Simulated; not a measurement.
# Single-point calculation of ZrS (part 2 of 2)

ZrS (slab, 20 atoms in the cell); DFT PBEsol, scalar-relativistic, plane waves, PAW, no spin polarisation; cutoff 420 eV, 8×6×1 k-mesh, Gaussian smearing of 0.1 eV. The structure derives from an entry of the Crystallography Open Database. It belongs to a series of runs on one base structure; here: (2 1 0) slab cut from the bulk.

Geometry of the input (Å; fractional positions):
```
5.1662  0.0000  0.0000
-2.5831  5.7759  0.0000
0.0000  0.0000  25.3967
Zr 0.7000  0.4000  0.2953
S  0.2000  0.4000  0.2953
Zr 0.4000  0.8000  0.3408
S  0.9000  0.8000  0.3408
Zr 0.1000  0.2000  0.3863
S  0.6000  0.2000  0.3863
Zr 0.8000  0.6000  0.4318
S  0.3000  0.6000  0.4318
Zr 0.5000  0.0000  0.4773
S  0.0000  0.0000  0.4773
Zr 0.2000  0.4000  0.5227
S  0.7000  0.4000  0.5227
Zr 0.9000  0.8000  0.5682
S  0.4000  0.8000  0.5682
Zr 0.6000  0.2000  0.6137
S  0.1000  0.2000  0.6137
Zr 0.3000  0.6000  0.6592
S  0.8000  0.6000  0.6592
Zr 0.0000  0.0000  0.7047
S  0.5000  0.0000  0.7047
```

Output, continued
```
  k-point 0: bands = ["-44.8640", "-44.8640", "-44.6445", "-44.6261", "-44.5443", "-44.5441", "-44.5122", "-44.5119", "-44.4918", "-44.4875", "-23.0799", "-23.0777", "-22.9356", "-22.9350", "-22.9288", "-22.9093", "-22.9084", "-22.8730", "-22.8656", "-22.8647", "-22.8364", "-22.8308", "-22.7810", "-22.7531", "-22.7375", "-22.7374", "-22.7138", "-22.7058", "-22.6994", "-22.6822", "-22.6679", "-22.6436", "-22.6273", "-22.6272", "-22.6199", "-22.6112", "-22.5953", "-22.5891", "-22.5511", "-22.5472", "-10.6470", "-10.1116", "-9.8443", "-9.6905", "-9.5977", "-9.5793", "-9.2684", "-9.2263", "-8.6447", "-8.6378", "-1.6670", "-1.6188", "-1.5479", "-1.5437", "-1.2188", "-1.0088", "-0.8494", "-0.8433", "-0.8306", "-0.6909", "-0.5396", "-0.5183", "-0.4727", "-0.4189", "-0.3495", "-0.2800", "0.0143", "0.0479", "0.1121", "0.3990", "0.4884", "0.6997", "0.7026", "0.7453", "1.0605", "1.3088", "1.3736", "1.4044", "1.6866", "1.7494", "2.3105", "3.5615", "3.6344", "3.7278", "4.0259", "4.1312", "4.1773", "4.3420", "4.4843", "4.7655", "4.7803", "4.8605", "4.9645", "5.0395", "5.0664", "5.2994", "5.3766", "5.5348", "5.5464", "5.5891", "5.7397", "5.8002", "5.9250", "5.9539", "6.1853", "6.4531", "6.5440", "6.5630", "6.6000", "6.6393"]
  k-point 1: bands = ["-44.8639", "-44.8639", "-44.6433", "-44.6271", "-44.5438", "-44.5437", "-44.5124", "-44.5119", "-44.4924", "-44.4880", "-23.0810", "-23.0790", "-22.9390", "-22.9372", "-22.9233", "-22.9064", "-22.9031", "-22.8833", "-22.8803", "-22.8704", "-22.8133", "-22.8129", "-22.7759", "-22.7535", "-22.7499", "-22.7314", "-22.7010", "-22.6993", "-22.6981", "-22.6863", "-22.6734", "-22.6496", "-22.6438", "-22.6156", "-22.6121", "-22.6095", "-22.5980", "-22.5948", "-22.5633", "-22.5518", "-10.5572", "-10.0721", "-9.8349", "-9.7199", "-9.6671", "-9.5928", "-9.2756", "-9.2351", "-8.6613", "-8.6501", "-1.9571", "-1.7581", "-1.4348", "-1.3833", "-1.0983", "-0.9956", "-0.8756", "-0.7330", "-0.6934", "-0.6865", "-0.5889", "-0.5809", "-0.4680", "-0.3250", "-0.2243", "-0.1970", "-0.1307", "0.1120", "0.3702", "0.4291", "0.4568", "0.5222", "0.7203", "0.9081", "1.0396", "1.1544", "1.3478", "1.4104", "1.4992", "1.5542", "2.3833", "2.8535", "3.4613", "3.6914", "3.7483", "4.0024", "4.1681", "4.3028", "4.5710", "4.6841", "4.7884", "4.8652", "4.8925", "5.1675", "5.1904", "5.3216", "5.4504", "5.6246", "5.7182", "5.8417", "5.8637", "6.0195", "6.0590", "6.1475", "6.3169", "6.3643", "6.4850", "6.5014", "6.6826", "6.7645"]
  k-point 2: bands = ["-44.8638", "-44.8638", "-44.6401", "-44.6298", "-44.5428", "-44.5427", "-44.5127", "-44.5121", "-44.4937", "-44.4889", "-23.0830", "-23.0814", "-22.9465", "-22.9415", "-22.9150", "-22.9009", "-22.8977", "-22.8949", "-22.8864", "-22.8613", "-22.7989", "-22.7877", "-22.7763", "-22.7504", "-22.7459", "-22.7335", "-22.7081", "-22.7011", "-22.6796", "-22.6787", "-22.6712", "-22.6612", "-22.6447", "-22.6278", "-22.6171", "-22.6109", "-22.6057", "-22.5920", "-22.5751", "-22.5648", "-10.3189", "-9.9853", "-9.8606", "-9.7761", "-9.7585", "-9.6639", "-9.2954", "-9.2704", "-8.6948", "-8.6835", "-1.8702", "-1.8238", "-1.5629", "-1.4108", "-1.1728", "-1.0695", "-0.9384", "-0.7925", "-0.7694", "-0.5160", "-0.4168", "-0.3773", "-0.2955", "-0.2159", "-0.1301", "-0.1112", "0.1533", "0.2222", "0.3184", "0.3669", "0.4701", "0.6702", "0.6791", "0.8400", "1.0116", "1.1210", "1.1934", "1.3261", "1.3321", "1.4754", "2.2217", "2.6191", "2.8462", "3.0398", "3.5424", "3.8363", "4.0306", "4.0449", "4.6140", "4.7569", "4.9503", "5.0034", "5.0893", "5.2458", "5.3072", "5.4071", "5.5348", "5.7265", "5.7899", "5.8869", "5.9864", "6.0349", "6.2662", "6.3177", "6.3983", "6.4584", "6.5506", "6.6015", "6.6267", "6.7727"]
  k-point 25: bands = ["-44.8636", "-44.8636", "-44.6369", "-44.6314", "-44.5416", "-44.5415", "-44.5125", "-44.5124", "-44.4953", "-44.4898", "-23.0964", "-23.0926", "-23.0015", "-22.9819", "-22.9596", "-22.9557", "-22.9236", "-22.9187", "-22.8934", "-22.8920", "-22.8308", "-22.8293", "-22.7939", "-22.7761", "-22.7183", "-22.7174", "-22.7072", "-22.6912", "-22.6618", "-22.6578", "-22.6390", "-22.6346", "-22.6306", "-22.6100", "-22.5974", "-22.5942", "-22.5912", "-22.5831", "-22.5674", "-22.5634", "-9.7695", "-9.7369", "-9.4992", "-9.4878", "-9.3891", "-9.3086", "-8.9354", "-8.8981", "-8.3219", "-8.3202", "-2.7852", "-2.6969", "-2.1043", "-2.0194", "-1.9842", "-1.9480", "-1.5847", "-1.5457", "-1.3174", "-1.2580", "-0.8933", "-0.8372", "-0.8312", "-0.7325", "-0.6621", "-0.6538", "-0.6508", "-0.5099", "-0.4919", "-0.4303", "-0.3125", "-0.2253", "-0.0717", "0.0010", "0.0435", "0.1440", "0.6246", "0.6769", "0.8986", "0.9337", "3.7184", "3.8224", "4.7031", "4.8327", "5.1989", "5.2802", "5.4234", "5.4552", "5.5473", "5.5689", "5.7202", "5.7940", "5.9470", "5.9925", "6.0633", "6.1316", "6.1719", "6.2018", "6.2772", "6.3113", "6.4081", "6.4820", "6.5071", "6.6595", "6.7059", "6.7631", "6.7924", "6.8182", "6.8680", "6.9098"]
```

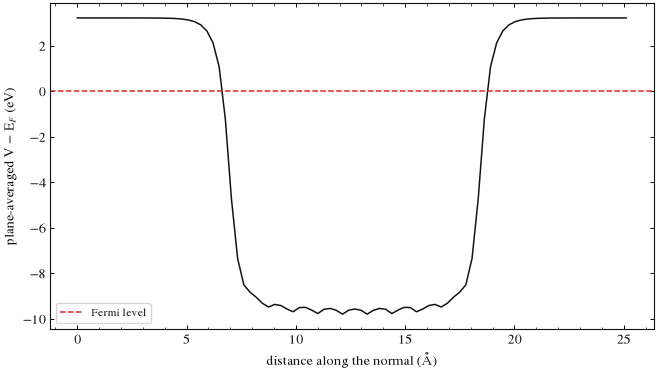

**Figure 1.** Plane average of the electrostatic potential energy of an electron across the cell, from the Fermi level. The vacuum level lies 3.21 eV above the Fermi level.

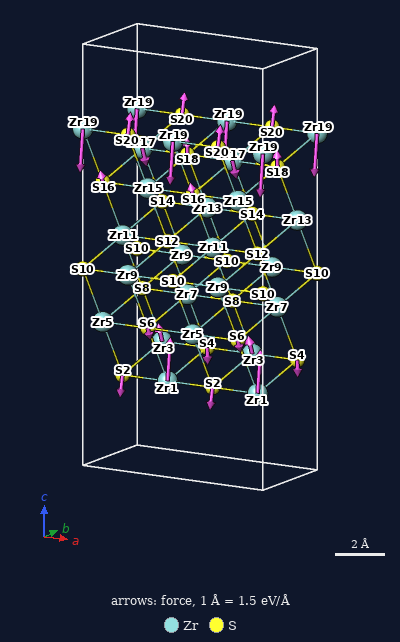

**Figure 2.** Forces on the atoms as pink arrows (ball-and-stick view of the 2 × 1 repeat of the cell, with the vacuum cut short, seen slightly off an axis; atoms are numbered from 1 in the order of the input); the smallest are left out. The largest act on Zr1, Zr19 (2.78 eV/Å); S2, S20 (1.47 eV/Å); Zr3, Zr17 (1.29 eV/Å); S4, S18 (1.16 eV/Å), among others. The geometry is not a stationary point of this energy.

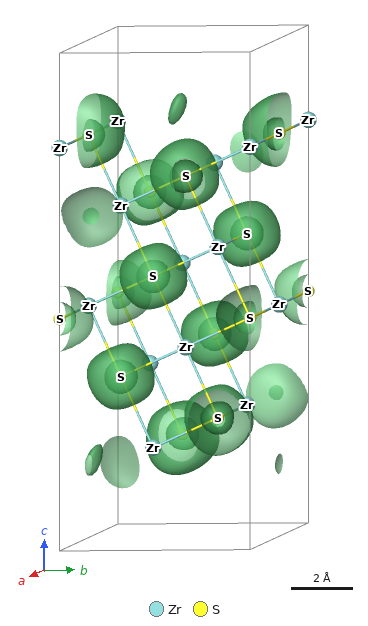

**Figure 3.** Isosurface of the ELF at 0.7 (green), seen slightly off an axis. Core shells and regions of very low density are left out. Sticks mark near contacts. Profiles from the grid: Zr–S (2.58 Å): the ELF is about 0.25 at the midpoint (no shared pair; the contact is polar). The fields are those of the smooth PAW valence density.

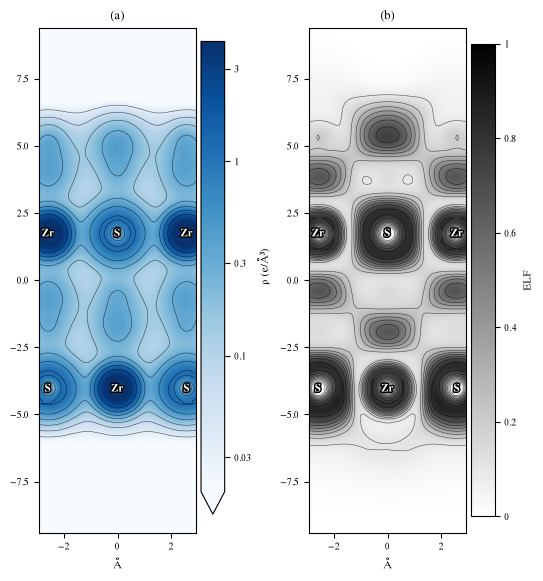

**Figure 4.** (a) valence pseudo-density; (b) electron localisation function on the (010) plane of the calculation cell, a cut from vacuum to vacuum. Zr–S (2.58 Å): the density is about 0.37 e/Å³ at the midpoint; the ELF is about 0.25 at the midpoint; a polar contact without a shared pair, in a metal. The density dies away to nearly zero in the vacuum. The strong features right at Zr lie inside the PAW spheres (semicore, d or f shells) and say nothing about bonding.

Results in brief

```csv
quantity,value
outcome,converged
electrons treated,180
free energy,−50161.2910 eV
"work function, top face",3.21 eV
"work function, bottom face",3.21 eV
Fermi energy,5.168 eV
gap on the k-point mesh,none (metallic)
work function (upper face),3.21 eV
largest force (length of the vector),2.781 eV/Å
wall time,4.2 min (CPU time 8.4 min)
peak memory,2.2 GiB
```

Warnings of the run: the k-point mesh lowers the symmetry that the run can use; the exchange-correlation potential is rough where the density is thin.

Hardware used: 2 threads of Arm Neoverse V1. The host was shared with other jobs. The program was a development build.
